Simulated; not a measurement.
System: K on a slab of content InP.

Structure:
```yaml
crystal:
  lattice:
    - [7.73370, 0.00000, 0.00000]
    - [0.00000, 7.73370, 0.00000]
    - [0.00000, 0.00000, 22.46860]
  atoms:
    - { symbol: In, position: [0.25000, 0.25000, 0.37831] }
    - { symbol: In, position: [0.25000, 0.75000, 0.37831] }
    - { symbol: In, position: [0.75000, 0.25000, 0.37831] }
    - { symbol: In, position: [0.75000, 0.75000, 0.37831] }
    - { symbol: P, position: [0.50000, 0.50000, 0.37831] }
    - { symbol: P, position: [0.50000, 0.00000, 0.37831] }
    - { symbol: P, position: [0.00000, 0.50000, 0.37831] }
    - { symbol: P, position: [0.00000, 0.00000, 0.37831] }
    - { symbol: In, position: [0.50000, 0.50000, 0.50124] }
    - { symbol: In, position: [0.50000, 0.00000, 0.50124] }
    - { symbol: In, position: [0.00000, 0.50000, 0.50124] }
    - { symbol: In, position: [0.00000, 0.00000, 0.50124] }
    - { symbol: P, position: [0.75000, 0.75000, 0.49883] }
    - { symbol: P, position: [0.75000, 0.25000, 0.49883] }
    - { symbol: P, position: [0.25000, 0.75000, 0.49883] }
    - { symbol: P, position: [0.25000, 0.25000, 0.49883] }
    - { symbol: In, position: [0.75000, 0.75000, 0.61788] }
    - { symbol: In, position: [0.75000, 0.25000, 0.61788] }
    - { symbol: In, position: [0.25000, 0.75000, 0.61788] }
    - { symbol: In, position: [0.25000, 0.25000, 0.61788] }
    - { symbol: P, position: [0.00000, 0.00000, 0.62488] }
    - { symbol: P, position: [0.00000, 0.50000, 0.62488] }
    - { symbol: P, position: [0.50000, 0.00000, 0.62488] }
    - { symbol: P, position: [0.50000, 0.50000, 0.62488] }
```

Method: adsorption at several starting sites on a slab cut from the named crystal, one adsorbate a surface cell, the lower planes held, the adsorption energy counts from the clean slab and the free, spin-polarised adsorbate, negative where bound, plane waves with PAW datasets, Γ-centred k mesh. Level: PBE with D3(BJ), no spin polarisation.

| setting | value |
| --- | --- |
| crystal formula | InP |
| crystal space group number | 225 |
| Miller index h | 1 |
| Miller index k | 0 |
| Miller index l | 0 |
| top plane | InP |
| bottom plane | InP |
| planes | 3 |
| surface cell | (2, 2) |
| slab thickness as cut | 5.47 Å |
| vacuum | 17 Å |
| surface area | 59.81 Å² |
| wave cutoff | 420 eV |
| k mesh | 4×4×1 |
| occupations | Gaussian |
| smearing width | 0.1 eV |
| boundary | dipole corrected |
| adsorbate | K |

Sites are named by a rule of distances and placed in fractions of the cell vectors a and b; the slab's top layers relax too; key: 1 = top site at (0.00, 0.00); 2 = hollow site at (0.00, 0.75).

What does the calculation give for the adsorption energy of each starting site?

Among these starts the lowest is no. 2, at −2.419 eV; no. 1 is 0.251 eV higher. The height over highest slab atom, in Å, is 2.513 for no. 1 and 2.489 for no. 2. The dipole change, in e Å, is 0.976 for no. 1 and 0.918 for no. 2.

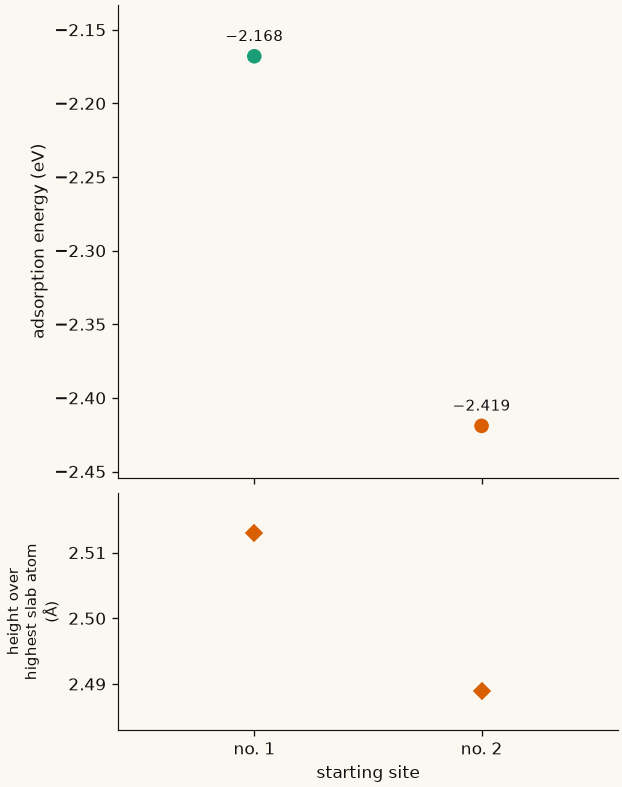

Caveats: xc potential rough in thin density.

Run times: 3 timed runs behind this (PBE+D3(BJ) relaxation; inputs of 24 to 25 atoms) took 99 s to 2 min of wall time each, on 4 threads of Arm Neoverse V2 or Intel Xeon 6975P-C (Granite Rapids). Launch command: `dft run input.yaml --threads 4 --pin off --max-ram 10240MiB --backend cpu --events-out ev --progress --plain --runs-dir out`. The hosts were shared with other jobs. The program was a development build.
